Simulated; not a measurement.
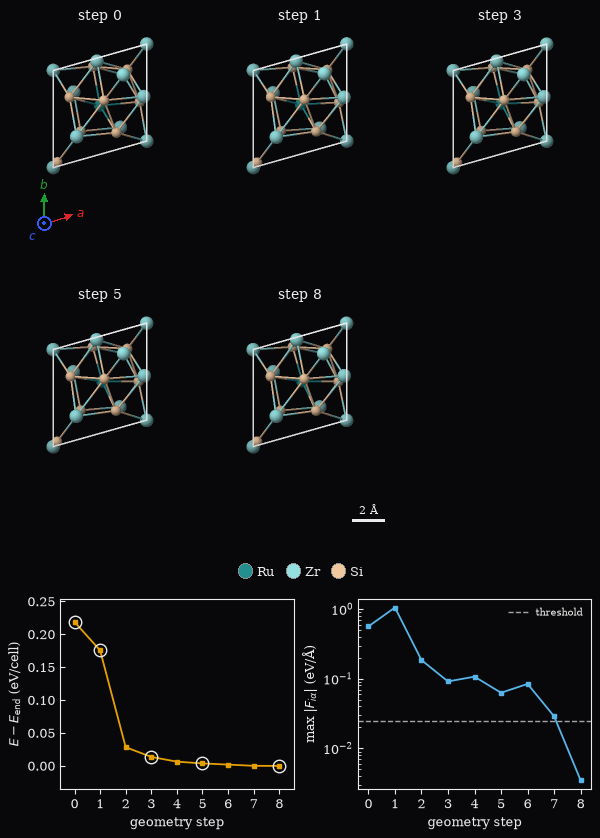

Frames of a relaxation of a defect cell of composition Zr7Si8Ru, marked on the history of the run. Style: ball-and-stick. Shown: the cell of the calculation (origin shifted), along the c axis.

Case: Ru on a Zr site (c), charge +0, atoms relaxed at the host's cell.

Theory: DFT PBE, scalar-relativistic, plane waves, PAW. (plane-wave cutoff 420 eV; k-point mesh 5 × 5 × 4; occupations gaussian; smearing width 0.1 eV; mesh shifted by (0, 0, 0.5); no spin polarisation; atoms relaxed in a fixed cell; force threshold 0.025 eV/Å; at most 45 steps)

**Describe the path.**

Over 8 geometry steps the energy falls by 0.219 eV per cell of the calculation. Largest force component: 0.56 eV/Å at the start, 0.0035 eV/Å at the end. The atom that moves furthest is the Ru atom (0.29 Å along [3 3 1]). Largest moves by element: Ru 0.29 Å, Si 0.09 Å, Zr 0.06 Å. The cell stays as it was. Among the contacts that change: Ru–Si 2.752 → 3.068 Å, Ru–Si 2.919 → 2.643 Å, Ru–Si 2.919 → 2.736 Å, Ru–Si 2.748 → 2.569 Å. Cost: 3.3 min on 4 threads of Intel(R) Xeon(R) Platinum 8375C CPU @ 2.90GHz (Ice Lake) (shared host), peak memory 1.3 GiB. From step 0 to 1: a Zr atom moves most (0.13 Å), energy −43.3 meV per cell of the calculation. From step 1 to 3: a Zr atom moves most (0.11 Å), energy −0.162 eV per cell of the calculation. From step 3 to 5: the Ru atom moves most (0.09 Å), energy −9.8 meV per cell of the calculation. From step 5 to 8: the Ru atom moves most (0.06 Å), energy −3.9 meV per cell of the calculation.

```json
{"step": "0", "E − E(0), meV/atom": "0.00", "largest force component, eV/Å": "0.5642"}
{"step": "1", "E − E(0), meV/atom": "-2.71", "largest force component, eV/Å": "1.0551"}
{"step": "2", "E − E(0), meV/atom": "-11.90", "largest force component, eV/Å": "0.1852"}
{"step": "3", "E − E(0), meV/atom": "-12.83", "largest force component, eV/Å": "0.0914"}
{"step": "4", "E − E(0), meV/atom": "-13.28", "largest force component, eV/Å": "0.1071"}
{"step": "5", "E − E(0), meV/atom": "-13.44", "largest force component, eV/Å": "0.0628"}
{"step": "6", "E − E(0), meV/atom": "-13.56", "largest force component, eV/Å": "0.0843"}
{"step": "7", "E − E(0), meV/atom": "-13.67", "largest force component, eV/Å": "0.0288"}
{"step": "8", "E − E(0), meV/atom": "-13.68", "largest force component, eV/Å": "0.0035"}
```

Limits of the set-up: the periodic images lie only 6.5 Å apart, so the values are limited by the cell's size.
